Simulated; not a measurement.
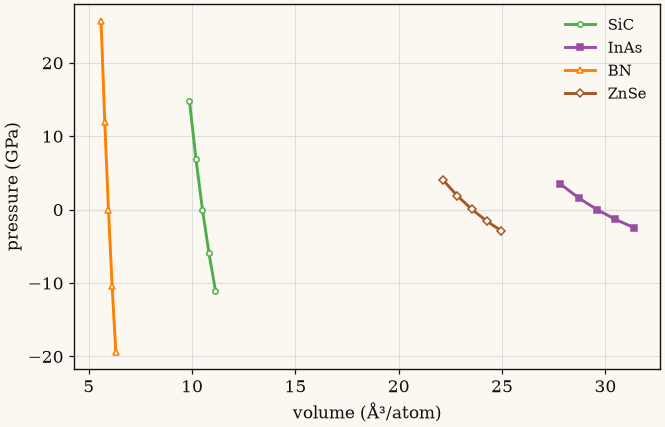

The plot gives the computed pressure against volume, with one curve for each compound, for BN, InAs, SiC and ZnSe (all in space group F-43m (No. 216)).

Calculation: third-order Birch-Murnaghan fit to density functional energies at scaled volumes of the given relaxed cell, shape and atoms relaxed at each volume (as far as symmetry leaves them free); energies count from the fitted minimum; plane waves with PAW datasets, Γ-centred k mesh. Level: PBE, no spin polarisation.

wave cutoff 420 eV; occupations Gaussian.

Settings that differ: SiC: k mesh 10×10×10, smearing width 0.02 eV; InAs: k mesh 12×12×12, smearing width 0.1 eV; BN: k mesh 12×12×12, smearing width 0.02 eV; ZnSe: k mesh 8×8×8, smearing width 0.02 eV.

### Order the curves by fitted equilibrium volume, smallest first.

BN 5.95, SiC 10.50, ZnSe 23.55, InAs 29.60 Å³/atom.

### Order the curves by fitted bulk modulus, smallest first.

InAs 48, ZnSe 57, SiC 213, BN 370 GPa.

Limits of the calculation: the gap is small or closes, and spin-orbit coupling could change it (InAs).

The computed values:

SiC:
```csv
volume (Å³/atom),pressure (GPa)
9.871,14.85
10.187,6.88
10.502,0.00
10.817,-5.93
11.132,-11.04
```

InAs:
```csv
volume (Å³/atom),pressure (GPa)
27.819,3.48
28.707,1.59
29.594,0.00
30.482,-1.33
31.370,-2.45
```

BN:
```csv
volume (Å³/atom),pressure (GPa)
5.596,25.74
5.774,11.96
5.953,-0.01
6.131,-10.39
6.310,-19.42
```

ZnSe:
```csv
volume (Å³/atom),pressure (GPa)
22.127,4.08
22.833,1.88
23.539,0.03
24.245,-1.54
24.952,-2.87
```

Wall time of the runs with 2 atoms in the input, where recorded: PBE single point (16 runs), 0.68 to 4.5 s each on one thread; PBE cell relaxation (4 runs), 5 to 14 s each on 1 to 2 threads. They ran on various AMD EPYC, Arm Neoverse and Intel Xeon processors. Launch command of the longest: `dft run input.yaml --threads 2 --pin off --max-ram 5120MiB --backend cpu --events-out ev --progress --plain --runs-dir out`. Each time covers all that its run computed. The hosts were shared with other jobs. The program was a development build.
